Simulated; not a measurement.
The compound is TlClO4 (space group F-43m, No. 216), taken as a calculation's input based on an entry of the Crystallography Open Database (the cell may be rescaled by a few per cent).

```xyz
24
Lattice="7.5440 0.0000 0.0000 0.0000 7.5440 0.0000 0.0000 0.0000 7.5440" Properties=species:S:1:pos:R:3 pbc="T T T"
Tl    3.7720    0.0000    0.0000
Cl    0.0000    0.0000    0.0000
O     0.9581    2.8139    4.7301
O     0.9581    0.9581    6.5859
O     2.8139    2.8139    6.5859
O     2.8139    0.9581    4.7301
Tl    3.7720    3.7720    3.7720
Cl    0.0000    3.7720    3.7720
O     0.9581    6.5859    0.9581
O     0.9581    4.7301    2.8139
O     2.8139    6.5859    2.8139
O     2.8139    4.7301    0.9581
Tl    0.0000    0.0000    3.7720
Cl    3.7720    0.0000    3.7720
O     4.7301    2.8139    0.9581
O     4.7301    0.9581    2.8139
O     6.5859    2.8139    2.8139
O     6.5859    0.9581    0.9581
Tl    0.0000    3.7720    0.0000
Cl    3.7720    3.7720    0.0000
O     4.7301    6.5859    4.7301
O     4.7301    4.7301    6.5859
O     6.5859    6.5859    6.5859
O     6.5859    4.7301    4.7301
```

Describe how the polyhedra about Cl are linked (bonds: Cl–O below 1.9 Å).

Cl: ClO4 tetrahedron. The tetrahedra are isolated from each other.

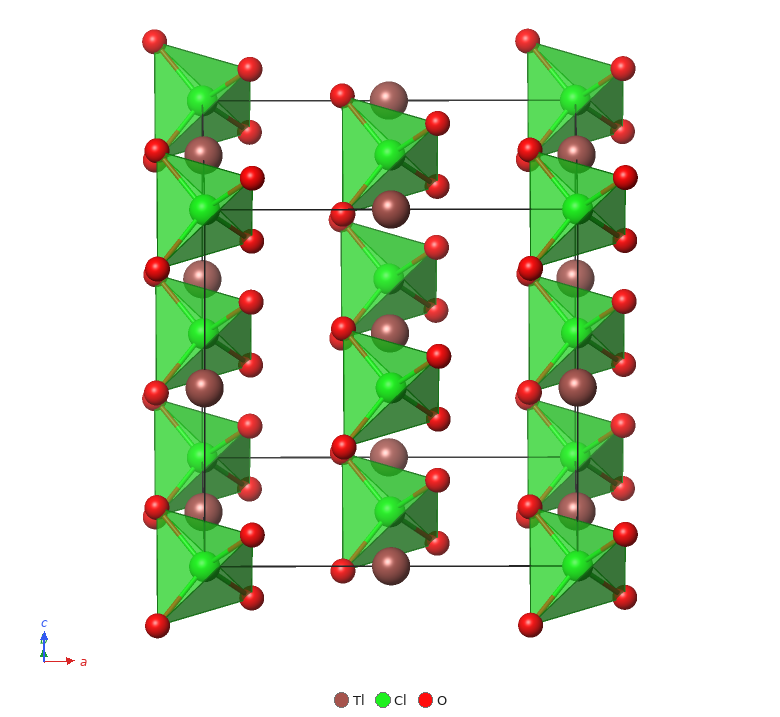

Polyhedra are drawn about Cl (bonds: Cl–O below 1.9 Å); other atoms are plain spheres.
